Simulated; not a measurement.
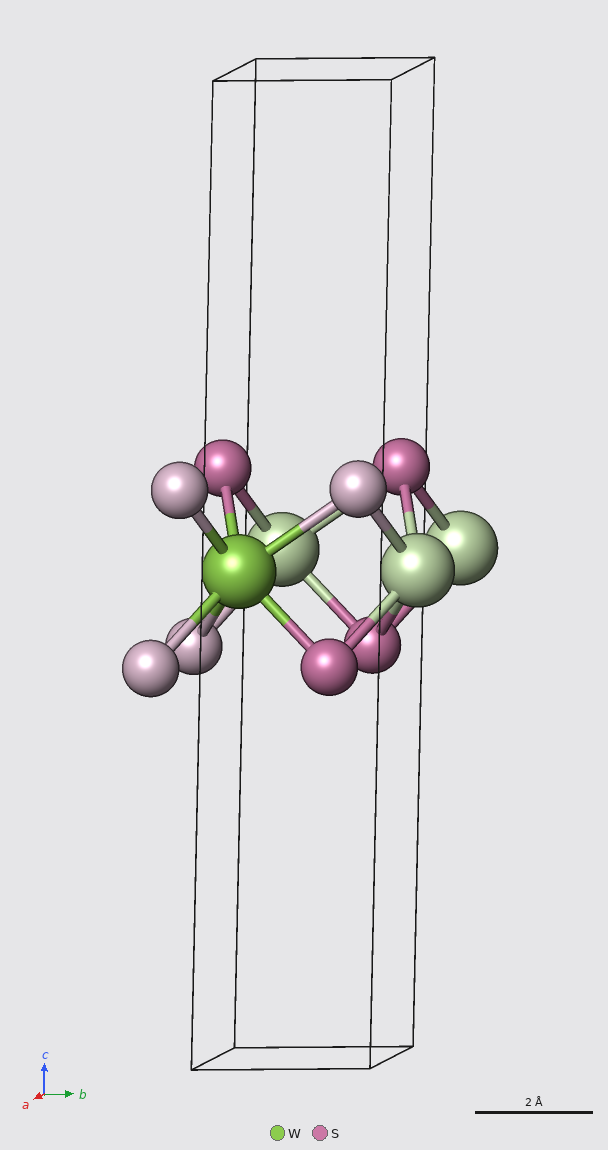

The figure gives a ball-and-stick picture of the atoms, viewed slightly off an axis. One cell (the run's own, in a reduced setting) is framed, with atoms on its boundary repeated. Bonded atoms from the next cells complete the picture, in fainter colours. Cell: a = 3.184 Å, b = 3.189 Å, c = 16.925 Å, α = 88.91°, β = 95.40°, γ = 119.95°.

What structure is drawn here?

- Chemical formula WS2.
- The cell holds 3 atoms (1 W, 2 S), Z = 1.
- About every W there are six S in a distorted trigonal prismatic arrangement at about 2.3 to 2.6 Å. The S atoms are each bonded to three W in a trigonal pyramidal arrangement at about 2.3 to 2.6 Å. Some metal-metal contacts may not be counted.
- The contacts within bonding distance build WS2 layers parallel to (001).

Provenance: a structure listed in the Materials Project. The cell was then strained or its atoms displaced on purpose. It was run through an electronic-structure code as a DFT input.

At this level of theory the cell isn't at rest (force components up to 2.5 eV/Å), so its distances can differ from those at equilibrium, the more so the softer the solid.

Cost: the r2SCAN single point behind this (3 atoms in its input) took 1.8 min (wall time) on one thread of AMD EPYC (Zen 3), with a peak memory of 0.73 GiB. Command: `dft run input.yaml --threads 1 --pin off --max-ram 2560MiB --backend cpu --events-out ev --progress --plain --runs-dir out`. The host was shared with other jobs. The program was a development build.
